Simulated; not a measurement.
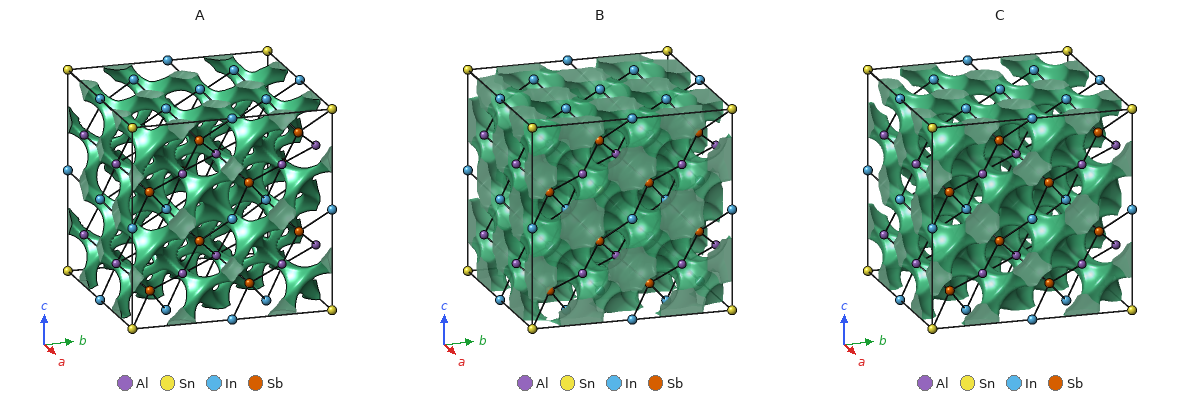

Three surfaces of the space that a probe's centre can reach in Al$_{8}$In$_{7}$SnSb$_{16}$ (I-42m, No. 121), computed for probe radii of 0.45, 0.70, 0.90 Å, in shuffled order. Pale faces close the region where the drawn box cuts it.

The atoms' radii are covalent radii (Cordero): Al 1.21 Å, Sn 1.39 Å, In 1.42 Å, Sb 1.39 Å.

Source of the atomic positions: the geometry relaxed in a fixed cell with the program, DFT PBE, scalar-relativistic, plane waves, PAW.

Space group I-42m (No. 121). a = 12.836 Å, b = 12.836 Å, c = 12.861 Å, α = 90.00°, β = 90.00°, γ = 90.00°
```tsv
atom	site	symmetry	x	y	z
Al	16j	1	0.4998	0.2488	0.2475
Sn	2a	-42m	0.0000	0.0000	0.0000
In	8i	..m	0.7491	0.2509	0.5000
In	4c	222.	0.0000	0.5000	0.0000
In	2b	-42m	0.0000	0.0000	0.5000
Sb	8i	..m	0.1284	0.1284	0.8587
Sb	16j	1	0.3744	0.8763	0.8662
Sb	8i	..m	0.3746	0.3746	0.8669
```

Question: Which panel belongs to which radius, and what does each show?

Answer: B: 0.45 Å, a three-dimensional network, 36 % of the volume. C: 0.70 Å, a three-dimensional network, 20 % of the volume. A: 0.90 Å, a three-dimensional network, 10 % of the volume. The larger the probe, the smaller the space left to it.

The PBE relaxation behind this (32 atoms in its input) needed 4 min on 4 threads of Arm Neoverse V2, with a peak memory of 4.7 GiB. Launch command: `dft run input.yaml --threads 4 --pin off --max-ram 8192MiB --backend cpu --events-out ev --progress --plain --runs-dir out`. The host was shared with other jobs. The program was a development build.
